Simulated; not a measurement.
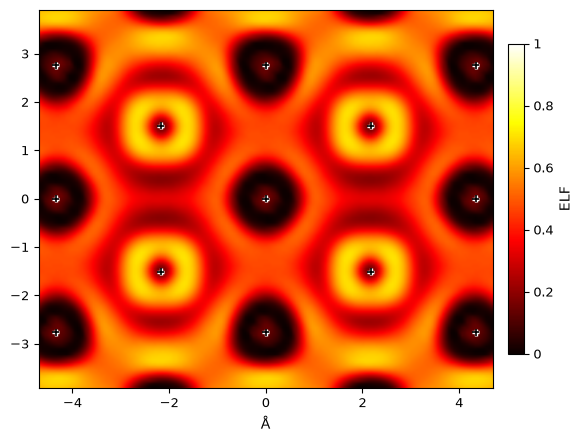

The ELF on a plane through atoms (crosses mark nuclei in the plane).

Theory: DFT PBEsol, scalar-relativistic, plane waves, PAW.

Candidates:
A. Al$_{3}$Ru$_{2}$, a = 4.35 Å, b = 4.35 Å, c = 7.45 Å, α = 90.00°, β = 106.96°, γ = 90.00°. Space group I4/mmm; a cell that goes back to a database of computed crystals (as listed there, or changed since), not necessarily the ambient phase; computed without spin polarisation.
B. InP, a = 5.88 Å, b = 5.88 Å, c = 5.88 Å, α = 90.00°, β = 90.00°, γ = 90.00°. Space group F-43m.

Question: Which candidate gave the map?

Answer: Candidate A: Al$_{3}$Ru$_{2}$ on the (010) plane of the calculation cell, which holds Al and Ru. Al–Ru (2.51 Å): the ELF is about 0.40 at the midpoint. Al–Ru (2.64 Å): the ELF is about 0.40 at the midpoint.

Run times: of two timed runs behind this (PBEsol cell relaxation; inputs of 2 to 10 atoms), the shorter needed 15 s of wall time and the longer 46 s, on 1 to 2 threads of Arm Neoverse N1 or Arm Neoverse V2. The hosts were shared, and the program was a development build.
